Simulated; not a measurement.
The calculation's input:

```
crystal:
  lattice:
    - [5.164, 0.0, 0.0]
    - [0.0, 5.164, 0.0]
    - [0.0, 0.0, 5.164]
  atoms:
    - { symbol: Nb, position: [0.25, 0.0, 0.5] }
    - { symbol: Nb, position: [0.5, 0.75, 0.0] }
    - { symbol: Nb, position: [0.75, 0.0, 0.5] }
    - { symbol: Nb, position: [0.5, 0.25, 0.0] }
    - { symbol: Nb, position: [0.0, 0.5, 0.75] }
    - { symbol: Nb, position: [0.0, 0.5, 0.25] }
    - { symbol: Ga, position: [0.0, 0.0, 0.0] }
    - { symbol: Ga, position: [0.5, 0.5, 0.5] }
basis:
  ecutwfc: 500
  fft_grid_basis: typed
kpoints:
  mp_grid: { grid: [8, 8, 8] }
hamiltonian:
  xc: pbe
  pseudopotentials: { kind: paw }
scf:
  occupations: { method: gaussian, width: 0.05 }
  n_extra_bands: 8
output:
  forces: true
  stress: false
  eigenvalues: true
  bader: false
  write_density: false
  volumetric_format: npy
  band_densities:
    - { e_range: [-0.25, 0.25] }
    - { e_range: [-1.2, 0.0] }
    - { e_range: [0.0, 1.2] }
    - { e_range: [-4.57, -3.03] }
    - { e_range: [-3.03, -1.52] }
    - { e_range: [-8.39, -6.33] }
    - { e_range: [-14.19, -14.09] }
  dos:
    e_range: [-30, 8]
    de: 0.02
    method: { smearing: { sigma: 0.03, scheme: gaussian } }
    projected: { site_lists: { Ga: [Ga], Nb: [Nb] } }
checkpoint:
  read: start.run
  write: ck
  compress: false
  write_wavefunctions: false
  write_every: 100000
```

Run with:

```sh
dft run input.yaml --threads 2 --pin off --max-ram 4096MiB --backend cpu --events-out ev --progress --plain --runs-dir out
```

The picture shows the conventional cell (a = 5.16 Å, b = 5.16 Å, c = 5.16 Å, α = 90.00°, β = 90.00°, γ = 90.00°).

Space group Pm-3n.

Computed with an electronic-structure code, DFT PBE, scalar-relativistic, plane waves, PAW.

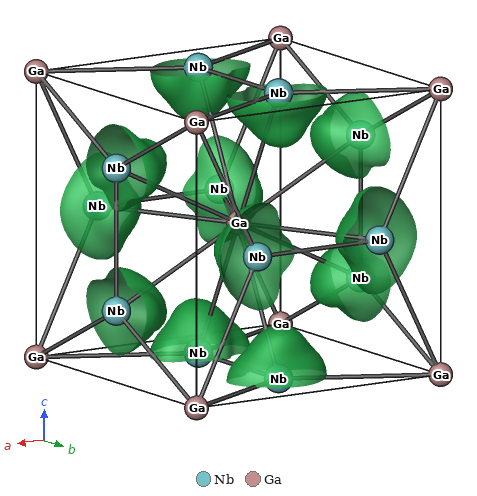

Nb3Ga. Density of the Kohn–Sham states from −0.25 to +0.25 eV about the Fermi level (the states at the Fermi level), scaled to one electron a cell: green surface at 0.015 1/Å³, in the conventional cell seen at an oblique angle.

In a PAW calculation such maps are meaningful between the atoms, not at the nuclei.

> What is the character of these states?

Projected on a minimal set of atomic orbitals (Löwdin), they are Nb 4d (85 %).
In space (atomic cells sized by Bader volumes) the density divides as Nb about 90 % and Ga about 10 %.

Run times: of two timed runs behind this (inputs of 8 atoms), the shorter took 33 s of wall time and the longer 55 s, on 2 threads of Arm Neoverse N1. The hosts were shared, and the program was a development build.
